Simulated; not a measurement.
# ZnP2O6: single points about a listed cell

A set of self-consistent runs on ZnP2O6 under random distortions, swapped elements, to map its energy surface near the listed cell.

Method: DFT PBE, scalar-relativistic, plane waves, PAW.

1 further run of the same task is left out (it didn't finish).

### Step 1. The starting structure

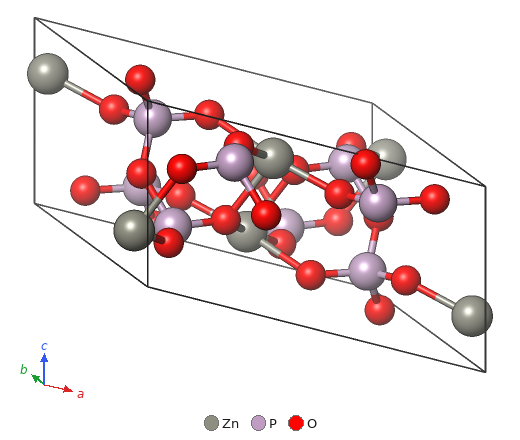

Start, viewed slightly off an axis; zinc grey, phosphorus pink, oxygen red. The cell drawn here is the conventional one.

Structure file:

```
Zn P O
1.0
     4.86700   -4.44450    0.00000
     4.86700    4.44450    0.00000
    -1.57396    0.00000    4.70681
Zn P O
2 4 12
Direct
  0.88175 0.11825 0.25000
  0.11825 0.88175 0.75000
  0.80163 0.62291 0.23842
  0.37709 0.19837 0.26158
  0.19837 0.37709 0.76158
  0.62291 0.80163 0.73842
  0.35790 0.34750 0.04510
  0.65250 0.64210 0.45490
  0.64210 0.65250 0.95490
  0.34750 0.35790 0.54510
  0.94700 0.80100 0.34030
  0.19900 0.05300 0.15970
  0.05300 0.19900 0.65970
  0.80100 0.94700 0.84030
  0.89090 0.40710 0.18950
  0.59290 0.10910 0.31050
  0.10910 0.59290 0.81050
  0.40710 0.89090 0.68950
```

The structure comes from the Crystallography Open Database.

### Step 2. One element swapped, cell strained: Zn → Ni, first probe

What differs from the listed cell: Ni takes all sites of Zn, and lengths are scaled by 1.002 as a first guess of the size; strain xx, yy, zz, yz, xz, xy = +3.6, +4.5, +5.6, +0.0, +0.2, +0.0 %; atoms moved by 0.10 Å root mean square, at most 0.13 Å.

input.yaml reads:

```yaml
crystal:
  lattice:
    - [5.0524766626, -4.6511815635, 0.0077512161]
    - [5.0524766626, 4.6511815635, 0.0077512161]
    - [-1.6264476046, 0.0, 4.9741418292]
  atoms:
    - { symbol: Ni, position: [0.8825789347, 0.1174210653, 0.25], spin: 2.0 }
    - { symbol: Ni, position: [0.1174210653, 0.8825789347, 0.75], spin: 2.0 }
    - { symbol: P, position: [0.8162692262, 0.6297155238, 0.2384749839] }
    - { symbol: P, position: [0.3702844762, 0.1837307738, 0.2615250161] }
    - { symbol: P, position: [0.1837307738, 0.3702844762, 0.7615250161] }
    - { symbol: P, position: [0.6297155238, 0.8162692262, 0.7384749839] }
    - { symbol: O, position: [0.3599350926, 0.3516896665, 0.0485748731] }
    - { symbol: O, position: [0.6483103335, 0.6400649074, 0.4514251269] }
    - { symbol: O, position: [0.6400649074, 0.6483103335, 0.9514251269] }
    - { symbol: O, position: [0.3516896665, 0.3599350926, 0.5485748731] }
    - { symbol: O, position: [0.9599010817, 0.8090623369, 0.3324080168] }
    - { symbol: O, position: [0.1909376631, 0.0400989183, 0.1675919832] }
    - { symbol: O, position: [0.0400989183, 0.1909376631, 0.6675919832] }
    - { symbol: O, position: [0.8090623369, 0.9599010817, 0.8324080168] }
    - { symbol: O, position: [0.9096039971, 0.4119993472, 0.1894803443] }
    - { symbol: O, position: [0.5880006528, 0.0903960029, 0.3105196557] }
    - { symbol: O, position: [0.0903960029, 0.5880006528, 0.8105196557] }
    - { symbol: O, position: [0.4119993472, 0.9096039971, 0.6894803443] }
basis:
  ecutwfc: 420
kpoints:
  mp_grid: { grid: [4, 4, 4] }
hamiltonian:
  xc: pbe
scf:
  occupations: { method: gaussian, width: 0.1 }
  lower_state_search: "off"
output:
  forces: true
  stress: true
  eigenvalues: true
  populations: true
magnetization:
  spin_polarized: true
```

Started as:

```sh
$ dft run input.yaml --threads 4 --pin off --max-ram 7168MiB --backend cpu --events-out ev --progress --plain --runs-dir out
```

Standard output, shortened:

```text
[...]
SCF converged after 18 iterations
Magnetization: 4.0000 μB (66.0000 up, 62.0000 down)
Absolute magnetization: 4.0973 μB (∫|ρ↑−ρ↓|, with the PAW one-centre terms)
Spin contamination: 0.0040 ħ² per cell (⟨S²⟩ above its minimum at these occupations)
[...]
Free energy (F): -21511.332386 eV
[...]
E sigma→0 (E₀):  -21511.332386 eV
Fermi energy:    4.556970 eV
[...]
--- Forces (eV/Å), atoms counted from 1 ---
  atom   1  Ni     0.00000000    -0.19076896     0.00000000
  atom   2  Ni    -0.00000000     0.19076896    -0.00000000
  atom   3  P     -2.00031440     0.08469854    -0.71080446
  atom   4  P      2.00031440     0.08469854     0.71080446
  atom   5  P      2.00031440    -0.08469854     0.71080446
  atom   6  P     -2.00031440    -0.08469854    -0.71080446
  atom   7  O     -2.34083034    -0.00304627    -0.60289624
  atom   8  O      2.34083034    -0.00304627     0.60289624
[...]
--- Stress (GPa, compression-positive) ---
      -17.657134       0.000000      -0.005666
        0.000000     -22.114852       0.000000
       -0.005679       0.000000     -16.609396
  P = ⅓ Tr σ = -18.7938 GPa (-187.938 kbar)
--- Band table (eV; the first three rows and the last of 48) ---
[...]
--- Löwdin populations: 18 sites ---
  site symbol       q [e]    m [muB]
     0     Ni     16.7522     1.6432
     1     Ni     16.7522     1.6432
     2      P      2.9623     0.0047
     3      P      2.9623     0.0047
     4      P      2.9623     0.0047
     5      P      2.9623     0.0047
     6      O      6.6829     0.0069
     7      O      6.6829     0.0069
     8      O      6.6829     0.0069
     9      O      6.6829     0.0069
    10      O      6.7916     0.1003
    11      O      6.7916     0.1003
    12      O      6.7916     0.1003
    13      O      6.7916     0.1003
    14      O      6.7941     0.0632
    15      O      6.7941     0.0632
    16      O      6.7941     0.0632
    17      O      6.7941     0.0632
  spilling = 0.012277 (of n_electrons = 128.000000)
```

Wall time 31 s (4 threads of Intel Xeon Platinum 8259CL at 2.50GHz (Skylake/Cascade Lake), shared host); peak memory 1.2 GiB.

Site by site:

```csv
atom,moment in the atom's sphere (μB),Löwdin electrons
Ni1,1.64,16.75
Ni2,1.64,16.75
P3,0.00,2.96
P4,0.00,2.96
P5,0.00,2.96
P6,0.00,2.96
O7,0.01,6.68
O8,0.01,6.68
O9,0.01,6.68
O10,0.01,6.68
O11,0.07,6.79
O12,0.07,6.79
O13,0.07,6.79
O14,0.07,6.79
O15,0.04,6.79
O16,0.04,6.79
O17,0.04,6.79
O18,0.04,6.79
```

The Löwdin counts miss 1.57 of the 128 electrons, which the atomic orbitals do not span, so they are no charges.

### Step 3. One element swapped, cell strained: Zn → Ni

input.yaml: that of step 2 with these lines changed.

```diff
@@ -6,4 +6,4 @@
   atoms:
-    - { symbol: Ni, position: [0.8825789347, 0.1174210653, 0.25], spin: 2.0 }
-    - { symbol: Ni, position: [0.1174210653, 0.8825789347, 0.75], spin: 2.0 }
+    - { symbol: Ni, position: [0.8825789347, 0.1174210653, 0.25], spin: 1.81 }
+    - { symbol: Ni, position: [0.1174210653, 0.8825789347, 0.75], spin: 1.81 }
     - { symbol: P, position: [0.8162692262, 0.6297155238, 0.2384749839] }
@@ -27,3 +27,3 @@
 kpoints:
-  mp_grid: { grid: [4, 4, 4] }
+  mp_grid: { grid: [4, 4, 6] }
 hamiltonian:
@@ -31,4 +31,3 @@
 scf:
-  occupations: { method: gaussian, width: 0.1 }
-  lower_state_search: "off"
+  occupations: { method: gaussian, width: 0.02 }
 output:
```

Started as:

```sh
$ dft run input.yaml --threads 4 --pin off --max-ram 7168MiB --backend cpu --events-out ev --progress --plain --runs-dir out
```

Standard output, shortened:

```text
Warning: RAYON_NUM_THREADS=4 ignored (pool sized by the plan → 4); use --threads N
[...]
Pseudopotentials: kind: paw
Pseudopotential: Ni, paw, valence charge 18, recommended cutoff 420 eV (normal), Ni.paw
Pseudopotential: P, paw, valence charge 5, recommended cutoff 420 eV (normal), P.paw
Pseudopotential: O, paw, valence charge 6, recommended cutoff 420 eV (normal), O.paw
Functional definition: PBE
[...]
Crystal: 18 atoms, lattice volume = 233.902 Å³
Basis set: ecut = 420 eV, 4595 PW (Γ), exchange–correlation on 96×96×72 points (8 copies of the dense FFT grid, shifted against one another)
Bands: 84, of which v1, the nominal top of the filled ones, is band 64 counted from 1 (63 counted from 0)
Symmetry: 4 space group operations
Space group: C2/c (ITA 15), of the structure as read, at distance tolerance 6.2e-5 Å
Magnetic group: BNS 15.85 (UNI 92), of the structure as read, at distance tolerance 6.2e-5 Å
[...]
--- Stress (GPa, compression-positive) ---
      -17.656906       0.000000      -0.005621
        0.000000     -22.113402       0.000000
       -0.005661       0.000000     -16.608630
  P = ⅓ Tr σ = -18.7930 GPa (-187.930 kbar)
--- Band table (eV; the first three rows and the last of 68) ---
[...]
--- Löwdin populations: 18 sites ---
  site symbol       q [e]    m [muB]
     0     Ni     16.7522     1.6432
     1     Ni     16.7522     1.6432
     2      P      2.9623     0.0047
     3      P      2.9623     0.0047
     4      P      2.9623     0.0047
     5      P      2.9623     0.0047
     6      O      6.6829     0.0069
     7      O      6.6829     0.0069
     8      O      6.6829     0.0069
     9      O      6.6829     0.0069
    10      O      6.7917     0.1003
    11      O      6.7917     0.1003
    12      O      6.7917     0.1003
    13      O      6.7917     0.1003
    14      O      6.7942     0.0632
    15      O      6.7942     0.0632
    16      O      6.7942     0.0632
    17      O      6.7942     0.0632
  spilling = 0.012277 (of n_electrons = 128.000000)
```

Wall time 49 s (4 threads of Intel Xeon Platinum 8259CL at 2.50GHz (Skylake/Cascade Lake), shared host); peak memory 1.4 GiB.

By site:

```csv
atom,moment in the atom's sphere (μB),Löwdin electrons
Ni1,1.64,16.75
Ni2,1.64,16.75
P3,0.00,2.96
P4,0.00,2.96
P5,0.00,2.96
P6,0.00,2.96
O7,0.01,6.68
O8,0.01,6.68
O9,0.01,6.68
O10,0.01,6.68
O11,0.07,6.79
O12,0.07,6.79
O13,0.07,6.79
O14,0.07,6.79
O15,0.04,6.79
O16,0.04,6.79
O17,0.04,6.79
O18,0.04,6.79
```

The Löwdin counts miss 1.57 of the 128 electrons, which the atomic orbitals do not span, so they are no charges.

### Step 4. Random moves and strain, cell strained

What differs from the listed cell: strain xx, yy, zz, yz, xz, xy = -0.2, -3.1, +0.1, +1.0, +1.9, -3.0 %; atoms moved by 0.10 Å root mean square, at most 0.16 Å.

input.yaml reads:

```yaml
crystal:
  lattice:
    - [4.99064967, -4.454463855, 0.048747735]
    - [4.72397967, 4.162443855, 0.134348805]
    - [-1.4822943543, 0.0925453792, 4.6833647787]
  atoms:
    - { symbol: Zn, position: [0.873109157, 0.1284459216, 0.2755778597] }
    - { symbol: Zn, position: [0.1090448882, 0.8818822715, 0.7564629827] }
    - { symbol: P, position: [0.8230136312, 0.614303756, 0.2531837301] }
    - { symbol: P, position: [0.3750232777, 0.1826144489, 0.2567380744] }
    - { symbol: P, position: [0.185609523, 0.3760361267, 0.7408015742] }
    - { symbol: P, position: [0.6287813314, 0.7982426971, 0.7476576887] }
    - { symbol: O, position: [0.3582276562, 0.3602587508, 0.0328071604] }
    - { symbol: O, position: [0.6561520372, 0.6455540397, 0.4353920751] }
    - { symbol: O, position: [0.64536086, 0.6513059157, 0.9692898035] }
    - { symbol: O, position: [0.3421077336, 0.3635055961, 0.5321570379] }
    - { symbol: O, position: [0.9466891126, 0.8158404232, 0.3380288203] }
    - { symbol: O, position: [0.1990984798, 0.0590294057, 0.1466529333] }
    - { symbol: O, position: [0.0642346465, 0.1988745385, 0.6520876176] }
    - { symbol: O, position: [0.7823679129, 0.9471371783, 0.8347187194] }
    - { symbol: O, position: [0.9010380555, 0.4083799162, 0.201025865] }
    - { symbol: O, position: [0.5925448249, 0.1031221452, 0.3172264311] }
    - { symbol: O, position: [0.1123527327, 0.5870335967, 0.824280048] }
    - { symbol: O, position: [0.4052464401, 0.8784378227, 0.6859137032] }
basis:
  ecutwfc: 420
kpoints:
  mp_grid: { grid: [4, 4, 6] }
hamiltonian:
  xc: pbe
scf:
  occupations: { method: gaussian, width: 0.02 }
output:
  forces: true
  stress: true
  eigenvalues: true
```

Started as:

```sh
$ dft run input.yaml --threads 4 --pin off --max-ram 7168MiB --backend cpu --events-out ev --progress --plain --runs-dir out
```

Standard output, shortened:

```text
Warning: RAYON_NUM_THREADS=4 ignored (pool sized by the plan → 4); use --threads N
[...]
[... 1 set-up line as earlier in the session ...]
Pseudopotential: Zn, paw, valence charge 12, recommended cutoff 420 eV (normal), Zn.paw
[... 3 set-up lines as earlier in the session ...]
[...]
Crystal: 18 atoms, lattice volume = 196.987 Å³
Basis set: ecut = 420 eV, 3843 PW (Γ), exchange–correlation on 90×90×72 points (8 copies of the dense FFT grid, shifted against one another)
Bands: 76, of which v1, the nominal top of the filled ones, is band 58 counted from 1 (57 counted from 0)
Symmetry: 1 space group operations
Space group: P1 (ITA 1), of the structure as read, at distance tolerance 5.8e-5 Å
k-points: 52 of 96 (time reversal used)
[...]
SCF iter   9: F=-16472.283521 eV  HF=-16472.283521 eV  |F-HF|=7.10e-9  |Δ(HF+E_count)|=   7.97e-9  Δρ=1.99e-6  dr2=7.35e-9  ethr=8.62e-11  ⟨swp⟩=5.1  Hψ=13180  notcnv=0
[...]
SCF converged after 9 iterations
Free energy (F): -16472.283521 eV
[...]
E sigma→0 (E₀):  -16472.283521 eV
Fermi energy:    7.573937 eV
[...]
--- Forces (eV/Å), atoms counted from 1 ---
  atom   1  Zn    -1.04448189    -0.37271930    -0.89246850
  atom   2  Zn     0.47794755    -0.47663174    -0.03983457
  atom   3  P      4.99731003    13.91904274     1.10450914
  atom   4  P      5.97007701     2.77859995     0.35625547
  atom   5  P      5.50622199    -8.29851056     2.32299140
  atom   6  P     -5.42260105     1.75574239    -3.97195943
  atom   7  O     -1.88496678    -1.79351991     0.68685064
  atom   8  O     -1.00521457     0.23925953     2.94495248
[...]
--- Stress (GPa, compression-positive) ---
       28.167784      10.172828       4.831117
       10.172830      30.944311       1.456825
        4.831127       1.456824      10.717108
  P = ⅓ Tr σ = 23.2764 GPa (232.764 kbar)
--- Band table (eV; the first three rows and the last of 52) ---
[...]
```

Run time: 20 s. Hardware: 4 threads of Intel Xeon Platinum 8259CL at 2.50GHz (Skylake/Cascade Lake), shared host; peak memory 0.98 GiB.

### Step 5. The same system, input altered

input.yaml: that of step 4 with these lines changed.

```diff
@@ -31,6 +31,7 @@
 scf:
-  occupations: { method: gaussian, width: 0.02 }
+  occupations: { method: methfessel_paxton, width: 0.1 }
 output:
   forces: true
+  eigenvalues: true
   stress: true
-  eigenvalues: true
+total_charge: -1
```

Started as:

```sh
$ dft run input.yaml --threads 4 --pin off --max-ram 7168MiB --backend cpu --events-out ev --progress --plain --runs-dir out
```

Standard output, shortened:

```text
Warning: RAYON_NUM_THREADS=4 ignored (pool sized by the plan → 4); use --threads N
[...]
[... 5 set-up lines as earlier in the session ...]
[...]
Crystal: 18 atoms, lattice volume = 196.987 Å³
Basis set: ecut = 420 eV, 3843 PW (Γ), exchange–correlation on 90×90×72 points (8 copies of the dense FFT grid, shifted against one another)
Bands: 77, of which v1, the nominal top of the filled ones, is band 59 counted from 1 (58 counted from 0)
[... 2 set-up lines as earlier in the session ...]
k-points: 52 of 96 (time reversal used)
[...]
Fermi energy:    11.330426 eV
Step filling:    the computed levels leave a gap of 0.0082 eV = 0.1 smearing widths at the electron count; against every level under it full and every level over it empty, smearing changes F+E_penalty+E_count by -0.592 meV and its σ→0 estimate by -0.229 meV
[...]
--- Forces (eV/Å), atoms counted from 1 ---
  atom   1  Zn    -0.94592298    -0.34519771    -0.91424164
  atom   2  Zn     0.34219634    -0.28585803    -0.11819964
  atom   3  P      5.57470555    12.63263988     1.58871642
  atom   4  P      5.21258420     2.07510867     0.45525255
  atom   5  P      4.96935876    -7.67777318     1.95499680
  atom   6  P     -4.85854449     1.73719003    -3.80585820
  atom   7  O     -1.51367612    -1.80839466     0.80817499
  atom   8  O     -1.45463048     0.47876701     2.57827087
[...]
--- Stress (GPa, compression-positive) ---
       35.833826      10.190445       6.389618
       10.190449      37.225948       1.665585
        6.389627       1.665583      16.408426
  P = ⅓ Tr σ = 29.8227 GPa (298.227 kbar)
--- Band table (eV; the first three rows and the last of 52) ---
[...]
```

It took 24 s on 4 threads of Intel Xeon Platinum 8259CL at 2.50GHz (Skylake/Cascade Lake), shared host; peak memory 1 GiB.

### Step 6. A look at that input

The program finished normally. Convergence says nothing about whether the input makes sense.

Look at the input: total_charge is -1. With this charge the calculation describes a differently charged system.

To undo it: delete total_charge (the default then holds).

```csv
run,ending,energy change,pressure (GPa),gap (eV),force (eV/Å),cycles,time
step 4,converged,-,23.3,4.74,14.83,9,20 s
altered,converged,not comparable,29.8,0.00,13.90,11,24 s
```

A change of charge puts the total energy on another scale; the pressure goes from 23.3 to 29.8 GPa, the Fermi level moves into a band, so no gap parts filled from empty levels (it was 4.74 eV) and the largest force goes from 14.83 to 13.90 eV/Å. The smearing changed too.

### Step 7. Forces of step 4

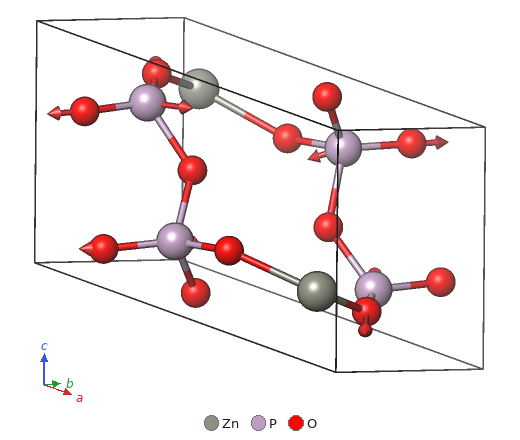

The distorted cell with the forces as red arrows; the longest stands for 14.83 eV/Å.

### Step 8. Summary of results

| step | case | energy (meV/atom) | pressure (GPa) | largest force (eV/Å) | gap on the mesh (eV) |
| --- | --- | --- | --- | --- | --- |
|  | listed cell, run earlier | 0 | 8.3 | 0.79 | 5.09 |
| 3 | one element swapped, cell strained: Zn → Ni | n/a | -18.8 | 2.43 | 1.16 |
| 4 | random moves and strain, cell strained | +207.3 | 23.3 | 14.83 | 4.74 |

Energies are counted from the listed cell, with the smearing taken to zero. Other atoms or functionals have another zero of energy (n/a). 

In words: The listed cell carries 8.3 GPa and forces up to 0.79 eV/Å at this level, so it is not this functional's equilibrium. No comparable point lies below the listed cell.

The gaps are Kohn-Sham values of a semilocal functional, not quasiparticle or optical gaps. Such gaps usually fall short of the measured ones.
